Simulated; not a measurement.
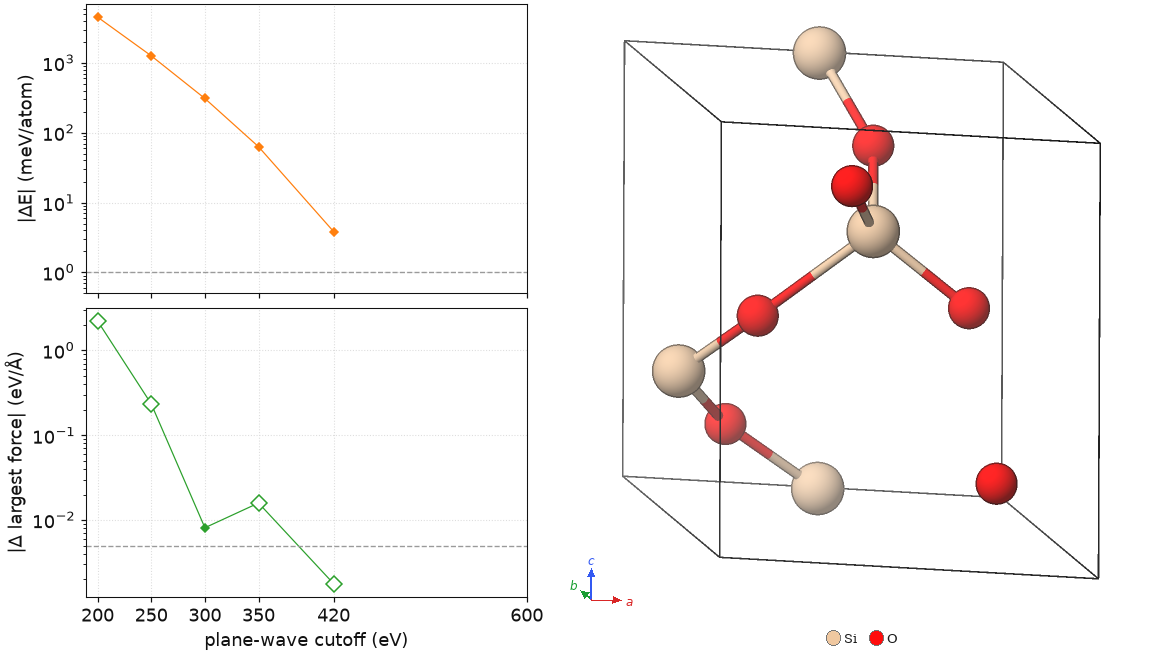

Beside the plot: the structure.

One cell, run at 6 values of the plane-wave cutoff (density cutoff scaled with it).
- system: SiO₂ (P1, 9 atoms in the cell)
- method: unnamed code, DFT PBE, scalar-relativistic, plane waves, PAW; 6×6×4 k-mesh, Gaussian smearing of 0.02 eV
ΔE is the free energy less its value at the largest setting, 600 eV.
Dashed lines or grey bands mark the tolerance: 1 meV/atom and 0.005 eV/Å.
On logarithmic panels, open markers lie below the reference value and filled ones above.
The atoms sit off their equilibrium sites.

> What is enough for the free energy to 1 meV/atom?

The free energy at the last setting but one, 420 eV, is still more than 1 meV/atom from the largest setting's value, so the scan doesn't show it converged. It is off by 4500 meV/atom at 200 eV, 310 meV/atom at 300 eV and 3.8 meV/atom at 420 eV (always above it). The smaller bases give higher energies, which fall towards the limit as the basis grows.

> How does the largest force behave (tolerance 0.005 eV/Å)?

The largest force is within 0.005 eV/Å of the largest setting's value from 420 eV on. It is off by 2.2 eV/Å at 200 eV, 0.0081 eV/Å at 300 eV and 0.016 eV/Å at 350 eV.

Cost: 6 timed runs behind this (PBE single point; inputs of 9 atoms) took 5.6 to 18 s of wall time each (median 8.6 s), on 2 threads of Intel Xeon Platinum 8259CL (Skylake/Cascade Lake). Launch command: `dft run input.yaml --threads 2 --pin off --max-ram 5120MiB --backend cpu --events-out ev --progress --plain --runs-dir out`. The hosts were shared with other jobs. The program was a development build.
